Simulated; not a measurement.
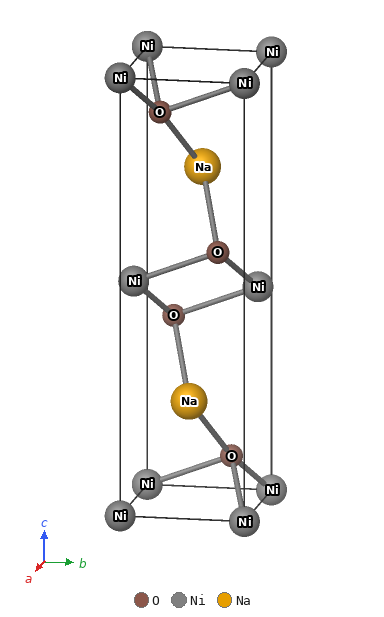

This ball-and-stick model is shown slightly off an axis. The edges of the cell (the run's own, in a reduced setting) are marked.

```xyz
8
Lattice="0.0000 2.8434 0.0000 -2.6495 -1.4217 0.0000 1.4065 0.0000 10.4113" Properties=species:S:1:pos:R:3 pbc="T T T"
O     0.6291    1.4217    9.3441
O    -0.0742    0.0000    4.1385
O    -1.1689    1.4217    6.2728
O    -1.8721    0.0000    1.0672
Ni    0.0000    0.0000    0.0000
Ni    0.7032    1.4217    5.2056
Na   -0.2699    0.0000    7.8085
Na   -0.9732    1.4217    2.6028
```

Run with DFT, PAW plane waves, r2SCAN and these settings: 500 eV cutoff, k-points about 0.36 Å⁻¹ apart, Fermi-Dirac smearing of 0.1 eV, collinear spins.

> Which magnetic order comes out?

In the lowest state found: ferromagnetic (within this cell). Site moments: 2 Ni +0.9 μB. The net spin moment of the whole cell is 2.0 μB, including what lies between the atoms and on sites without an arrow.

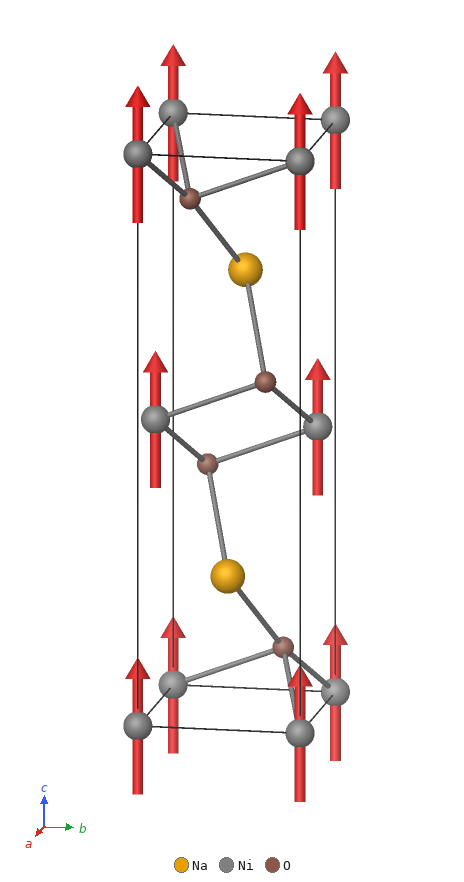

Arrows are the site magnetic moments above 0.25 μB (those induced on non-metal atoms are left out); longer means larger, and red and blue are up and down (without spin-orbit coupling the axis itself is arbitrary).

This is a structure as deposited in the Crystallography Open Database, scaled to 98.3 % of the listed volume, not relaxed. It was the input of a calculation with the program.

At this level of theory the cell isn't at rest (force components up to 0.9 eV/Å), so its distances can differ from those at equilibrium, the more so the softer the solid, and its magnetic state may change on relaxation.

Run time: the run behind this (8 atoms in its input) took 2 min of wall time on one thread (processor not recorded). The program was a development build.
